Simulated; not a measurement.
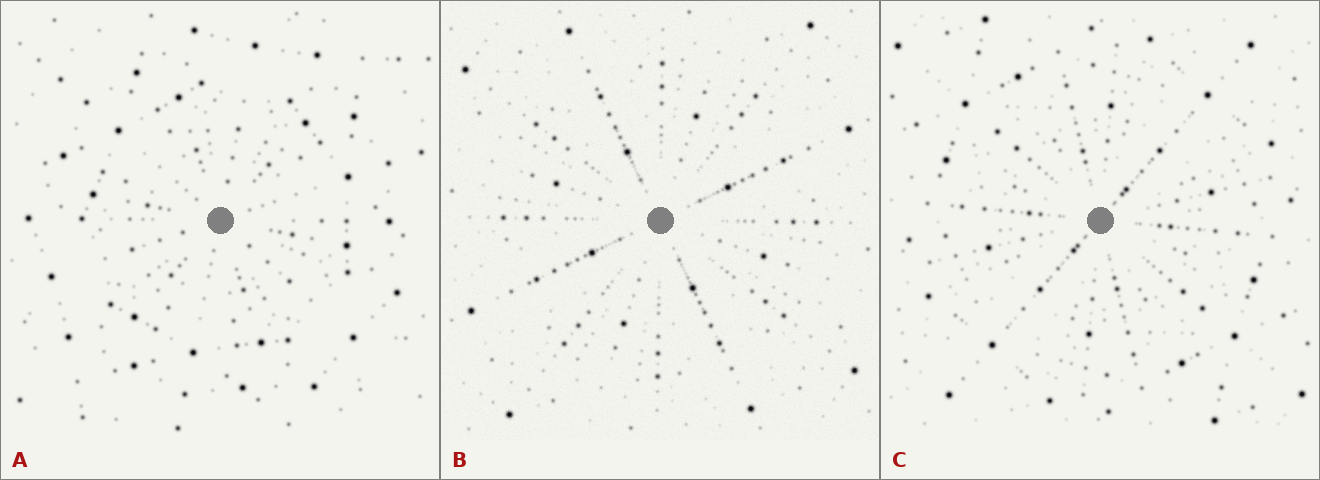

Simulated back-reflection Laue patterns (white X-rays, 0.45 to 2.2 Å, flat plate covering ±45° about the beam, kinematic intensities, seen from the source). Crystal: Ta3Sn, space group Pm-3n (No. 223), a = 5.321 Å. Structure: coordinates from a relaxation with DFT, PAW plane waves, pbe.

Question: The directions [001], [110], [111] point towards the source, in some order. Which is which?

Answer: A: [111], symmetry 3m (a threefold axis with three mirror lines). B: [001], symmetry 4mm (a fourfold axis with mirror lines). C: [110], symmetry 2mm (a twofold axis with two mirror lines). The Laue class is m-3m.

Time and hardware: the run behind this (8 atoms in its input) needed 70 s of wall time on 2 threads of Arm Neoverse V1, with a peak memory of 0.52 GiB. The host was shared, and the program was a development build.
